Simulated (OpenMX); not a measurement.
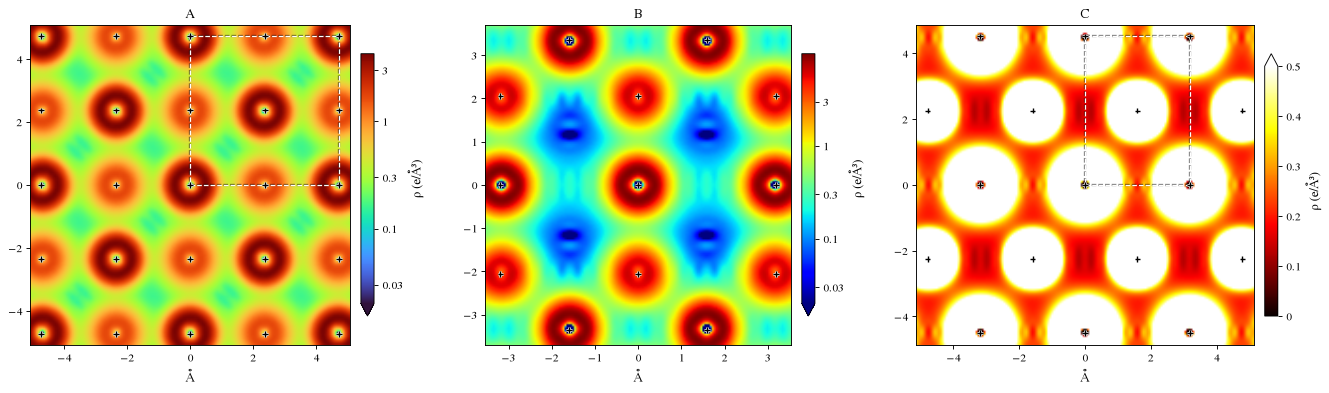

The valence electron density of 3 systems, each on a plane through atoms (crosses mark nuclei in the plane).

Computed with Kohn-Sham DFT of a periodic cell, PBE, OpenMX 2013 PBE set in OpenMX.

System 1: ZrC, the (010) plane of the conventional cell. Space group Fm-3m.

```
Zr C
1.0
     4.73000    0.00000    0.00000
     0.00000    4.73000    0.00000
     0.00000    0.00000    4.73000
Zr C
4 4
Cartesian
  2.3650 0.0000 0.0000
  0.0000 2.3650 0.0000
  0.0000 0.0000 2.3650
  2.3650 2.3650 2.3650
  0.0000 0.0000 0.0000
  2.3650 2.3650 0.0000
  2.3650 0.0000 2.3650
  0.0000 2.3650 2.3650
```

System 2: TiPt, the (110) plane of the conventional cell. Space group Pm-3m.

```cif
data_structure
_symmetry_space_group_name_H-M 'P 1'
_symmetry_Int_Tables_number 1
_cell_length_a 3.1920
_cell_length_b 3.1920
_cell_length_c 3.1920
_cell_angle_alpha 90.000
_cell_angle_beta 90.000
_cell_angle_gamma 90.000
_cell_volume 32.52
loop_
_atom_site_label
_atom_site_type_symbol
_atom_site_fract_x
_atom_site_fract_y
_atom_site_fract_z
_atom_site_occupancy
Pt1 Pt 0.00000 0.00000 0.00000 1
Ti1 Ti 0.50000 0.50000 0.50000 1
```

System 3: SnO2, the (110) plane of the conventional cell. Space group P4₂/mnm; not relaxed (largest force 0.4 eV/Å); computed pressure about 17 GPa in this cell.

```
Sn O
1.0
     4.73800    0.00000    0.00000
     0.00000    4.73800    0.00000
     0.00000    0.00000    3.18650
Sn O
2 4
Cartesian
  2.3690 2.3690 1.5933
  0.0000 0.0000 0.0000
  3.8240 0.9140 1.5933
  3.2830 3.2830 0.0000
  0.9140 3.8240 1.5933
  1.4550 1.4550 0.0000
```

**Match each panel to its system.**

Panel A is system 1, ZrC: the plane holds Zr and C. Zr–C (2.37 Å): ρ is about 0.42 e/Å³ halfway. Panel B is system 3, SnO2: the plane holds Sn and O. Sn–O (2.06 Å): ρ is about 0.6 e/Å³ halfway. Panel C is system 2, TiPt: the plane holds Pt and Ti. Ti–Pt (2.76 Å): ρ is about 0.3 e/Å³ halfway, with its minimum of 0.27 e/Å³ about 1.2 Å from Ti.

Wall-clock times: PBE single point (2 runs, 2 atoms), 2.1 to 4.6 min each; PBE band structure (6 atoms), 9.5 min. They ran on one thread of various Intel Xeon processors. Launch command of the longest: `openmx SnO2.dat -nt 1 > SnO2.std`. The times give a sense of scale, and aren't a controlled comparison. The hosts were shared with other jobs, which can slow a run.
